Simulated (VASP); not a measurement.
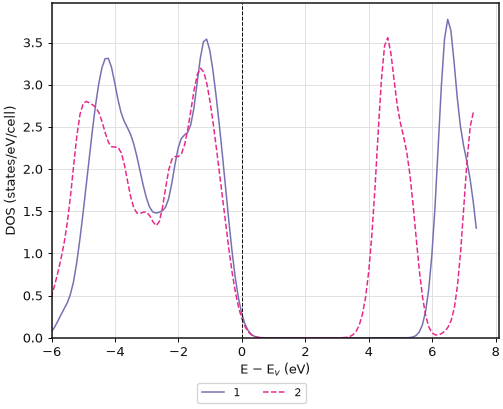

Total densities of states of fluorite-type HfO$_{2}$, space group Fm-3m (No. 225), 3 atoms in the primitive cell (cubic a = 5.019 Å), by two methods on the same cell. The DOS curves are built from the levels of the k mesh with Gaussians 0.55 eV wide, which also blur the band edges; ripples of that width can come from the mesh. Each is counted from its own valence-band top.

Which curve is which? The methods: PBEsol, TB-mBJ.

1 is TB-mBJ; 2 is PBEsol. TB-mBJ gives a gap of 5.84 eV and PBEsol gives a gap of 3.75 eV.

Settings. TB-mBJ: VASP PAW PBE potentials, release 64 (Hf_pv, O), no spin polarisation, no spin-orbit coupling, 8×8×8 k mesh, 520 eV cutoff, Gaussian smearing of 0.02 eV (VASP). PBEsol: VASP PAW PBE potentials, release 64 (Hf_pv, O), no spin polarisation, no spin-orbit coupling, 8×8×8 k mesh, 520 eV cutoff, Gaussian smearing of 0.02 eV (VASP).

Gaps are the smallest over all k points computed. The PAW data sets were made with another functional. Spin-orbit coupling is left out, which matters for Hf. The usual form of HfO2 is monoclinic (baddeleyite). The cell was derived from a database entry in an earlier step, so it needn't be the measured one. LDA, GGA and most meta-GGA functionals understate gaps. TB-mBJ: this is a model potential built to give gaps, with no total energy.

Wall times with 3 atoms in the input: PBEsol band structure, 74 s; TB-mBJ band structure, 3.3 min. They ran on one MPI rank of Intel Xeon Platinum 8259CL (Skylake/Cascade Lake). Launch command: `mpirun -np 1 vasp_std > vasp.out`. Each time covers all that its run computed. The hosts were shared with other jobs.
